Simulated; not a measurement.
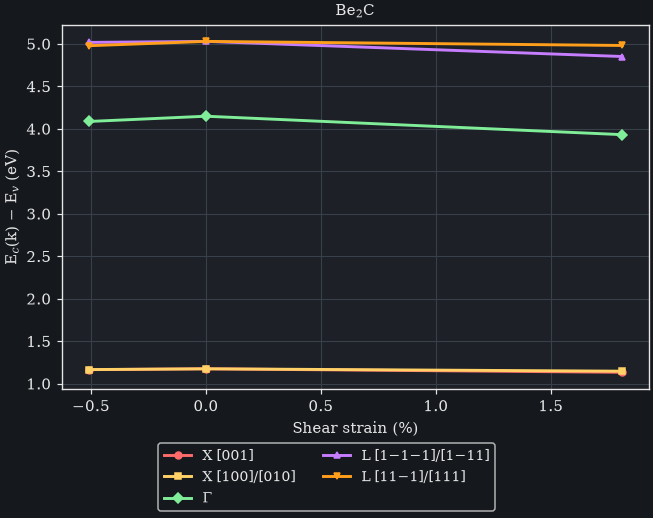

Lowest conduction level at each named k point, counted from the valence-band top at Γ.

System: antifluorite-type Be2C, space group Fm-3m (No. 225), 3 atoms in the primitive cell, relaxed with r2SCAN; unstrained, cubic a = 4.321 Å. The cell is sheared in the xy plane (engineering strain), and the atoms are relaxed again with r2SCAN. Points keep the names of the unstrained cell; those that the strain makes unlike carry their directions on the cubic axes x, y, z. Computed with an electronic-structure code: PBE, built-in PAW set, no spin polarisation, no spin-orbit coupling, 10×10×10 k mesh, 420 eV cutoff.

How does the strain split the L points of the conduction band?

Unstrained, the L points are equivalent. At +1.81 % the lowest conduction level is 4.85 eV at L [1−1−1]/[1−11] and 4.98 eV at L [11−1]/[111] above the valence top, a splitting of 0.13 eV, or 72 meV for each 1 % of strain on average.

The values:
| strain | X [001] (eV) | X [100]/[010] (eV) | Γ (eV) | L [1−1−1]/[1−11] (eV) | L [11−1]/[111] (eV) |
| --- | --- | --- | --- | --- | --- |
| −0.51 % | 1.16 | 1.17 | 4.09 | 5.02 | 4.98 |
| 0 % | 1.17 | 1.17 | 4.15 | 5.03 | 5.03 |
| +1.81 % | 1.13 | 1.15 | 3.93 | 4.85 | 4.98 |

The strain splits the threefold valence top at Γ, and levels count from its highest part. LDA, GGA and most meta-GGA functionals understate gaps. The cell comes from a database of computed structures, and whether it is the stable form of this composition wasn't checked. The lowest empty level at Γ is threefold here, not the s-like one.

Run times: 3 timed runs behind this (PBE single point; inputs of 3 atoms) took 0.35 to 1.5 s of wall time each, on 4 threads of Arm Neoverse N1 or Arm Neoverse V2. Launch command of the longest: `dft run input.yaml --threads 4 --pin off --max-ram 3686MiB --backend cpu --events-out ev --progress --plain --runs-dir out`. The hosts were shared, and the program was a development build.
